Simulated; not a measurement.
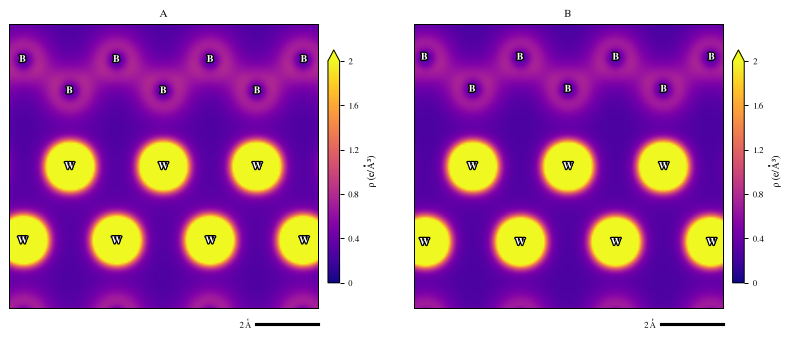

BW. The valence charge density (pseudo) of two cells that differ in size, on the (110) plane of each (indices in the axes of the calculation cell), at one length scale and on one colour scale; one has 9.8 and the other 10.4 Å³ an atom.

The calculation used an electronic-structure code, Kohn-Sham DFT of a periodic cell, PBE, built-in PAW.

Core electrons are frozen (PAW), and the valence fields are smoothed inside the atomic spheres.

> Which is the denser cell? Describe the effect of the change.

Panel A is the smaller cell, by 6 % in volume. From the larger cell to the smaller, one W–W contact goes from 2.90 to 2.84 Å, and the density at its midpoint from 0.34 to 0.37 e/Å³; B–W goes from 2.50 to 2.45 Å, and the density at its midpoint from 0.38 to 0.41 e/Å³; B–B goes from 1.86 to 1.82 Å, and the density at its midpoint from 0.66 to 0.7 e/Å³; the pressure goes from 3.9 to 29 GPa.

Time and hardware: of two timed runs behind this (PBE single point; inputs of 4 atoms), the shorter took 3.8 s of wall time and the longer 4 s, on 2 threads of Arm Neoverse V1. The hosts were shared, so the times are rough. The program was a development build.
